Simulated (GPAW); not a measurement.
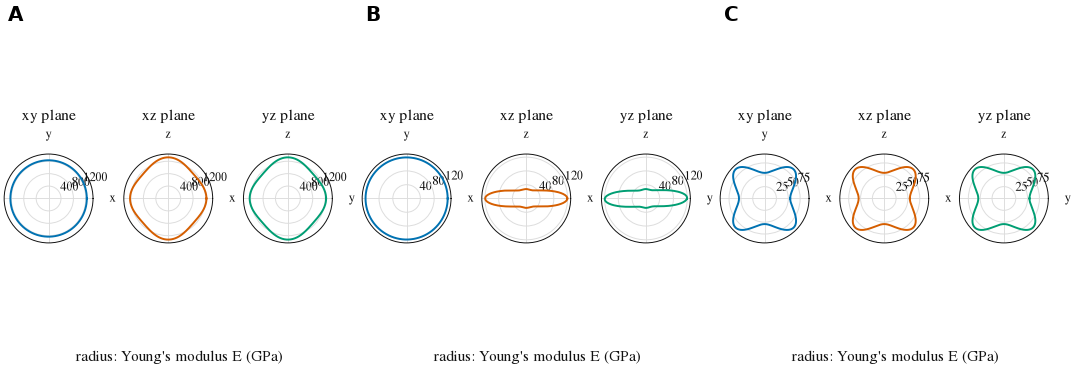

Each panel shows the Young's modulus as a function of direction in the xy, xz and yz planes for one of these solids: C, P6_3/mmc (No. 194), 5.5 Å³/atom; SnS₂, P-3m1 (No. 164), 21.6 Å³/atom; ZnSe, F-43m (No. 216), 21.5 Å³/atom.

How it was computed, with GPAW 26.7.0: PAW DFT in plane waves, on a grid or in atomic orbitals, no spin polarisation; elastic constants in Voigt order on the axes of the given cell. Level: LDA.

Match the panels to the solids.

A is C (E along x, y, z: 1230, 1230, 1330 GPa); B is SnS₂ (E along x, y, z: 119, 119, 27.4 GPa); C is ZnSe (E along x, y, z: 54, 54, 54 GPa).

Timing: 3 timed runs behind this (LDA elastic-constant; inputs of 2 to 8 atoms) took 6.8 to 49 min of wall time each, on one thread of Arm Neoverse N1 or Arm Neoverse V1. The hosts were shared with other jobs.
